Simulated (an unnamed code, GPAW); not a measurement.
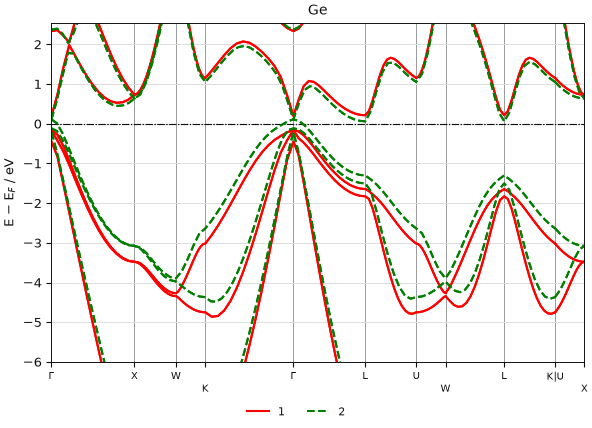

Band structures of diamond-type Ge, space group Fd-3m, 2 atoms in the primitive cell (cubic a = 5.658 Å), by two methods on the same cell. Each is counted from its own Fermi level.

Which curve is which? The methods: r2SCAN+SOC (unnamed code), LDA+SOC (GPAW).

1 is r2SCAN+SOC (unnamed code); 2 is LDA+SOC (GPAW). r2SCAN+SOC (unnamed code) gives a gap of 0.35 eV along the path and LDA+SOC (GPAW) gives a metal.

Settings. r2SCAN+SOC (unnamed code): unnamed-code PAW, spin-orbit coupling, no magnetisation, 8×8×8 k mesh, 500 eV cutoff, Fermi-Dirac smearing of 0.05 eV (unnamed code). LDA+SOC (GPAW): the program's PAW data sets (release 1.2.1) made for this functional, spin-orbit coupling, no magnetisation, 4×4×4 k mesh, 600 eV cutoff, Fermi-Dirac smearing of 0.05 eV (GPAW).

The two runs differ in program as well. r2SCAN+SOC (unnamed code): the PAW data sets were made with another functional. r2SCAN+SOC (unnamed code): measured Ge has an indirect gap, with the conduction bottom at L. LDA, GGA and most meta-GGA functionals understate gaps. LDA+SOC (GPAW): the k mesh is coarse, so the values aren't converged. LDA+SOC (GPAW): this program's spin-orbit splittings come out too wide for heavy elements. LDA+SOC (GPAW): the bands overlap only a little at an even electron count, and semilocal functionals can close small gaps, so the real material need not be a metal.

Wall-clock times with 2 atoms in the input: r2SCAN band structure with spin-orbit coupling in the unnamed code, 17 s on 2 threads of Intel Xeon at 2.8 GHz (Skylake/Cascade Lake). The hosts were shared with other jobs. The unnamed code was a development build.
